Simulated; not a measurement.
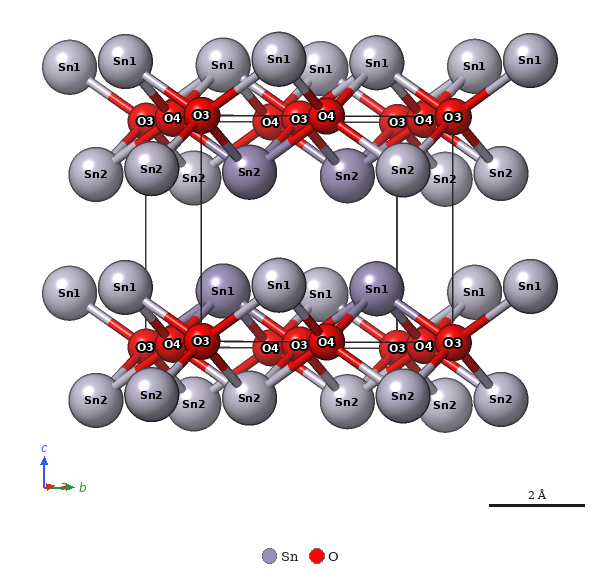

Figure 1. The structure as given in the input (ball-and-stick view of the cell 2 times as large as that of the calculation, set on its symmetry axes, seen at an oblique angle; neighbours outside the cell are drawn fainter; atoms are numbered from 1 in the order of the input). An atom can appear more than once, as a periodic image. Near neighbours in the periodic cell (some may lie outside the picture): Sn has 4 O at 2.20 to 2.28 Å; O has 4 Sn at 2.20 to 2.28 Å.

## What a change does: single-point calculation on SnO

System: SnO (C2/m, 4 atoms in the cell).
Method of run A: DFT PBE+D3(BJ), scalar-relativistic, plane waves, PAW, no spin polarisation.

The structure derives from an entry of the Crystallography Open Database. Text and figures count atoms from 1; the logs count them from 0 in places.

**Input file, run A**
```yaml
crystal:
  lattice:
    - [3.8370963224, 0.0, 0.0]
    - [0.0, 3.8370963224, 0.0]
    - [0.0, 0.0, 4.7621285948]
  atoms:
    - { symbol: Sn, position: [0.0138211304, 0.5138211304, 0.2432422113] }
    - { symbol: Sn, position: [0.4861788696, -0.0138211304, 0.7567577887] }
    - { symbol: O, position: [-0.0018827027, 0.0018827027, 0.0] }
    - { symbol: O, position: [0.5018827027, 0.4981172973, 0.0] }
basis:
  ecutwfc: 420
kpoints:
  mp_grid: { grid: [12, 12, 10] }
hamiltonian:
  xc: pbe
  dispersion: d3bj
scf:
  occupations: { method: gaussian, width: 0.15 }
output:
  forces: true
  stress: true
  eigenvalues: true
```

Command:
```bash
dft run input.yaml --threads 2 --pin off --max-ram 5120MiB --backend cpu --events-out ev --progress --plain --runs-dir out
```

Hardware: 2 threads of AMD EPYC (Zen 3), 32 GiB of memory available, shared host.

**Output, shortened to warnings, some set-up lines, iterations and results (run A)**
```
Basis set: ecut = 420 eV, 1359 PW (Γ), exchange–correlation on 54×54×64 points (8 copies of the dense FFT grid, shifted against one another)
Symmetry: 4 space group operations
k-points: 398 of 1440
Initial density: superposition of atomic densities (neutral atoms: chi_scale 0, normalization atom), corrected by the library's trained network
[...]
SCF iter   1: F=—  HF=-13184.280261 eV  |F-HF|=—  |Δ(HF+E_count)|=         —  Δρ=1.70e-3  dr2=1.07e-3  ethr=1.77e-3  ⟨swp⟩=5.6  Hψ=42692  notcnv=0
SCF iter   2: F=—  HF=-13184.279877 eV  |F-HF|=—  |Δ(HF+E_count)|=   3.84e-4  Δρ=9.98e-4  dr2=5.99e-4  ethr=2.67e-6  ⟨swp⟩=2.1  Hψ=20728  notcnv=0
SCF iter   3: F=—  HF=-13184.280129 eV  |F-HF|=—  |Δ(HF+E_count)|=   2.52e-4  Δρ=4.81e-4  dr2=1.38e-4  ethr=1.50e-6  ⟨swp⟩=2.9  Hψ=17241  notcnv=0
SCF iter   4: F=—  HF=-13184.280192 eV  |F-HF|=—  |Δ(HF+E_count)|=   6.25e-5  Δρ=1.58e-4  dr2=1.69e-5  ethr=3.44e-7  ⟨swp⟩=3.0  Hψ=17566  notcnv=0
SCF iter   5: F=—  HF=-13184.280176 eV  |F-HF|=—  |Δ(HF+E_count)|=   1.55e-5  Δρ=8.56e-5  dr2=5.11e-6  ethr=4.22e-8  ⟨swp⟩=2.0  Hψ=17493  notcnv=0
SCF iter   6: F=—  HF=-13184.280177 eV  |F-HF|=—  |Δ(HF+E_count)|=   9.37e-7  Δρ=2.22e-5  dr2=4.50e-7  ethr=1.28e-8  ⟨swp⟩=2.0  Hψ=12731  notcnv=0
SCF iter   7: F=-13184.280178 eV  HF=-13184.280178 eV  |F-HF|=5.23e-9  |Δ(HF+E_count)|=   3.33e-7  Δρ=9.51e-6  dr2=7.28e-8  ethr=2.50e-10  ⟨swp⟩=6.1  Hψ=44838  notcnv=0
SCF 1 converged in 7 iterations: F = -13184.280178 eV  dr2 = 7.28e-8
SCF converged after 7 iterations
Free energy (F): -13184.280178 eV
Harris-Foulkes:  -13184.280178 eV  (|F-HF|=5.23e-9)
Internal energy: -13184.278942 eV  (E = F + TS)
E sigma→0 (E₀):  -13184.279560 eV
Entropy (-TS):   -0.001236 eV (-0.309 meV/atom)
Fermi energy:    10.002025 eV
--- Per-component energies (eV) ---
  E_band       = -184.128030
  E_kinetic    = 723.569918
  E_local      = -2616.297448  (includes V_loc(G=0)·N_el)
  E_nonlocal   = 32.068296
  E_hartree    = 1419.507603
  E_xc         = -912.898279
  E_vxc        = -380.550304  (∫ρ·V_xc dr)
  E_paw        = -8588.958777  (= ΣΔE_a)
  E_vpaw       = -781.941675  (= ΣTr[D̂ρ^β])
  E_aug_tail   = 0.004793  (compensation charges beyond the density's cutoff)
  E_ewald      = -3240.336056
  E_disp       = -0.938993  (pairwise vdW)
  E_smearing   = -0.001236  (= −TS)
  E_closure    = -0.000000  (closes the sum)
  Σ components = -13184.280178   (vs F -13184.280178, Δ=0.00e0)
--- Forces (eV/Å), atoms counted from 1 ---
  atom   1  Sn    -0.28247314    -0.28247314     0.05248340
  atom   2  Sn     0.28247314     0.28247314    -0.05248340
  atom   3  O      0.00405999    -0.00405999     0.00000000
  atom   4  O     -0.00405999     0.00405999     0.00000000
  max |Σ_I F_I| component: 5.55e-17 eV/Å
--- Stress (GPa, compression-positive) ---
        0.231639       0.079434      -1.127817
        0.079434       0.231639      -1.127817
       -1.127813      -1.127813       0.285484
  P = ⅓ Tr σ = 0.2496 GPa (2.496 kbar)
```

The input of run B differs as follows (lines with − go, lines with + come):
```diff
-  mp_grid: { grid: [12, 12, 10] }
+  mp_grid: { grid: [12, 12, 10], shift: [0.5, 0.5, 0.5] }
+  algorithm: direct_min
```

What does this change do to the results?

The free energy of run B is 0.01 meV per atom lower, which comes mainly from the change of mesh; a solver setting shouldn't move a converged energy. The irreducible k-points go from 398 to 390. On the same kind of shared host run B took about 3.2 times as long.

**Output, shortened to warnings, some set-up lines, iterations and results (run B)**
```
Basis set: ecut = 420 eV, 1359 PW (Γ), exchange–correlation on 54×54×64 points (8 copies of the dense FFT grid, shifted against one another)
Symmetry: 4 space group operations
k-points: 390 of 1440
Initial density: superposition of atomic densities (neutral atoms: chi_scale 0, normalization atom), corrected by the library's trained network
[...]
SCF iter   1: F=—  HF=-13184.277802 eV  |F-HF|=—  |Δ(HF+E_count)|=         —  Δρ=1.69e-3  dr2=1.05e-3  ethr=1.77e-3  ⟨swp⟩=7.0  Hψ=40977  notcnv=0
SCF iter   2: F=—  HF=-13184.280274 eV  |F-HF|=—  |Δ(HF+E_count)|=   2.47e-3  Δρ=5.93e-4  dr2=1.71e-4  ethr=2.62e-6  ⟨swp⟩=5.0  Hψ=33144  notcnv=0  defer=18
SCF iter   3: F=—  HF=-13184.280223 eV  |F-HF|=—  |Δ(HF+E_count)|=   5.10e-5  Δρ=2.75e-4  dr2=3.84e-5  ethr=4.28e-7  ⟨swp⟩=3.5  Hψ=24751  notcnv=0  defer=6
SCF iter   4: F=—  HF=-13184.280213 eV  |F-HF|=—  |Δ(HF+E_count)|=   1.05e-5  Δρ=4.06e-5  dr2=1.96e-6  ethr=3.17e-9  ⟨swp⟩=4.3  Hψ=44529  notcnv=0  defer=1
SCF iter   5: F=—  HF=-13184.280212 eV  |F-HF|=—  |Δ(HF+E_count)|=   5.79e-7  Δρ=1.30e-5  dr2=1.86e-7  ethr=8.59e-10  ⟨swp⟩=4.0  Hψ=28203  notcnv=0
SCF iter   6: F=-13184.280212 eV  HF=-13184.280212 eV  |F-HF|=2.35e-9  |Δ(HF+E_count)|=   6.37e-8  Δρ=1.40e-6  dr2=2.80e-9  ethr=8.13e-11  ⟨swp⟩=3.9  Hψ=21780  notcnv=0
SCF 1 converged in 6 iterations: F = -13184.280212 eV  dr2 = 2.80e-9
  Residual-converged pass: ⟨swp⟩=3.6  Hψ=21389  notcnv=0  max |occ|·‖R‖ = 6.7e-6 eV (tolerance 6.7e-6 eV)  dr2=3.21e-9  dr2_onsite=9.55e-11  max |Δocc| = 5.7e-9
SCF converged after 6 iterations
Stability not checked: this state was not tested for a lower state beside it, because a direct minimisation reached the state, and no test of it is asked (direct_minimisation; see scf.lower_state_search)
Free energy (F): -13184.280212 eV
Harris-Foulkes:  -13184.280212 eV  (|F-HF|=2.35e-9)
Internal energy: -13184.278761 eV  (E = F + TS)
E sigma→0 (E₀):  -13184.279487 eV
Entropy (-TS):   -0.001451 eV (-0.363 meV/atom)
Fermi energy:    9.995117 eV
--- Per-component energies (eV) ---
  E_band       = -184.143612
  E_kinetic    = 723.565220
  E_local      = -2616.281424  (includes V_loc(G=0)·N_el)
  E_nonlocal   = 32.069686
  E_hartree    = 1419.498033
  E_xc         = -912.894166
  E_vxc        = -380.545687  (∫ρ·V_xc dr)
  E_paw        = -8588.965854  (= ΣΔE_a)
  E_vpaw       = -781.953274  (= ΣTr[D̂ρ^β])
  E_aug_tail   = 0.004793  (compensation charges beyond the density's cutoff)
  E_ewald      = -3240.336056
  E_disp       = -0.938993  (pairwise vdW)
  E_smearing   = -0.001451  (= −TS)
  E_closure    = -0.000000  (closes the sum)
  Σ components = -13184.280212   (vs F -13184.280212, Δ=0.00e0)
--- Forces (eV/Å), atoms counted from 1 ---
  atom   1  Sn    -0.28184077    -0.28184077     0.05462443
  atom   2  Sn     0.28184077     0.28184077    -0.05462443
  atom   3  O      0.00372978    -0.00372978     0.00000000
  atom   4  O     -0.00372978     0.00372978     0.00000000
  max |Σ_I F_I| component: 0.00e0 eV/Å
--- Stress (GPa, compression-positive) ---
        0.221884       0.079367      -1.132880
        0.079367       0.221884      -1.132880
       -1.132881      -1.132881       0.285098
  P = ⅓ Tr σ = 0.2430 GPa (2.430 kbar)
```

**The two runs side by side**

```tsv
quantity	run A	run B
outcome	converged	converged
free energy per atom (eV)	−3296.0700	−3296.0701
pressure (GPa)	0.25	0.24
largest force (eV/Å)	0.403	0.402
SCF iterations	7	–
irreducible k-points	398	390
plane waves at Γ	1359	1359
wall time (shared host)	14 s	45 s
```
